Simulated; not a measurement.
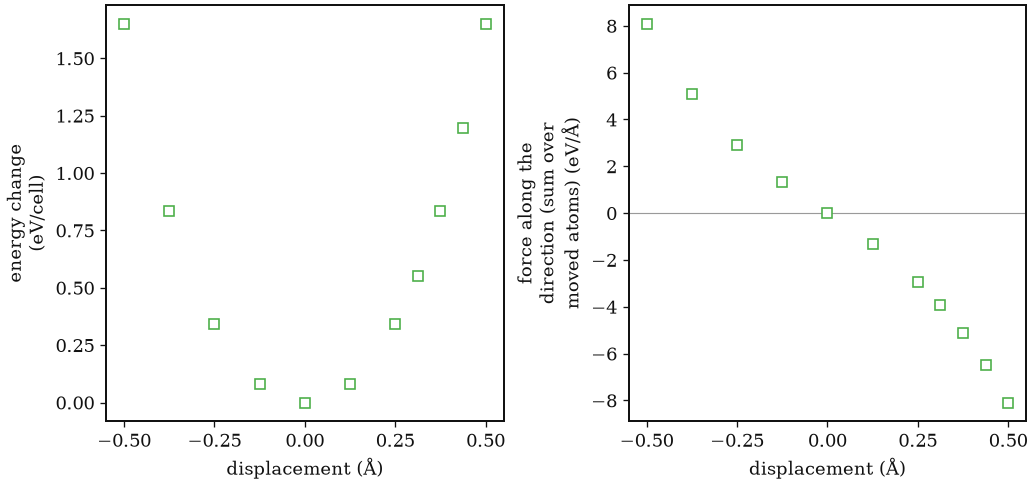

The plot gives the computed energy change and force along the direction (sum over moved atoms) against displacement for Si₂Mo, space group I4/mmm (No. 139).

Cell as given: a = 4.515 Å, b = 4.515 Å, c = 4.515 Å, α = 138.62°, β = 138.62°, γ = 59.95°; 3 atoms.

How it was computed, with an electronic-structure code: all atoms of one element of a crystal moved along a line, all else fixed, by plane-wave density functional theory with PAW datasets, free energies less that of the undisturbed cell; scalar-relativistic. Level: PBEsol, no spin polarisation.

- wave cutoff: 420 eV
- k mesh: 20×20×20
- occupations: Gaussian
- smearing width: 0.15 eV
- k shift: (0, 0, 0) (mesh steps)
- start: relaxed
- moved element: Si
- direction: (0.7071, −0.7071, 0) (Cartesian unit vector)

The points at displacement −0.375, −0.125, 0.25 and 0.5 follow from computed ones by symmetry.

Tabulate the plotted points.

| displacement (Å) | energy change (eV/cell) | force along the direction (sum over moved atoms) (eV/Å) |
| --- | --- | --- |
| −0.5000 | 1.65 | 8.1 |
| −0.3750 | 0.83 | 5.1 |
| −0.2500 | 0.34 | 2.9 |
| −0.1250 | 0.08 | 1.3 |
| 0.0000 | 0.00 | 0.0 |
| 0.1250 | 0.08 | −1.3 |
| 0.2500 | 0.34 | −2.9 |
| 0.3125 | 0.55 | −3.9 |
| 0.3750 | 0.83 | −5.1 |
| 0.4375 | 1.20 | −6.5 |
| 0.5000 | 1.65 | −8.1 |

Time and hardware: 7 of the runs behind this (PBEsol single point; inputs of 3 atoms) took 22 to 67 s of wall time each (median 42 s), on one thread of Intel Xeon Platinum 8488C (Sapphire Rapids). Launch command: `dft run input.yaml --threads 1 --pin off --max-ram 2560MiB --backend cpu --events-out ev --progress --plain --runs-dir out`. The hosts were shared, so the times are rough. The program was a development build.
